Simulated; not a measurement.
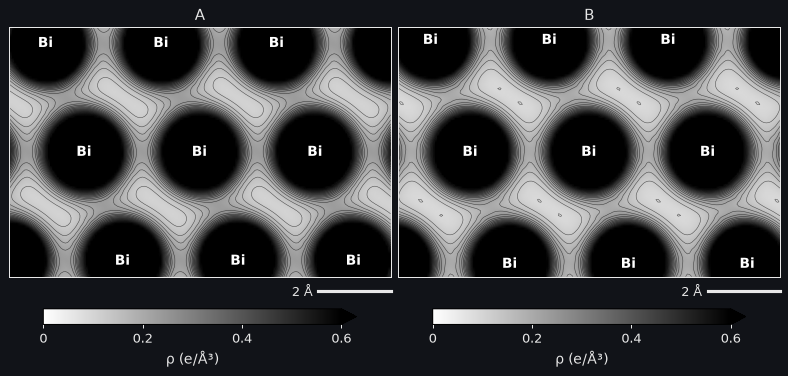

Bi. The valence pseudo-density of two cells that differ in size, on the (001) plane of each (indices in the axes of the calculation cell), at one length scale and on one colour scale: B has 27.3 Å³ an atom and A 25.1.

All numbers below come from an electronic-structure code, DFT r2SCAN, scalar-relativistic, plane waves, PAW.

Core electrons are frozen (PAW), and the valence fields are smoothed inside the atomic spheres.

### What changes from the larger cell to the smaller?

From the larger cell to the smaller, the shortest Bi–Bi contact goes from 3.28 to 3.19 Å, and the density at its midpoint from 0.2 to 0.23 e/Å³; the pressure goes from 10 to 20 GPa.

Time and hardware: of two timed runs behind this (r2SCAN cell relaxation), the shorter took 30 s of wall time and the longer 34 s, on one thread of Intel Xeon Platinum 8175M (Skylake/Cascade Lake). Shared hosts; development build.
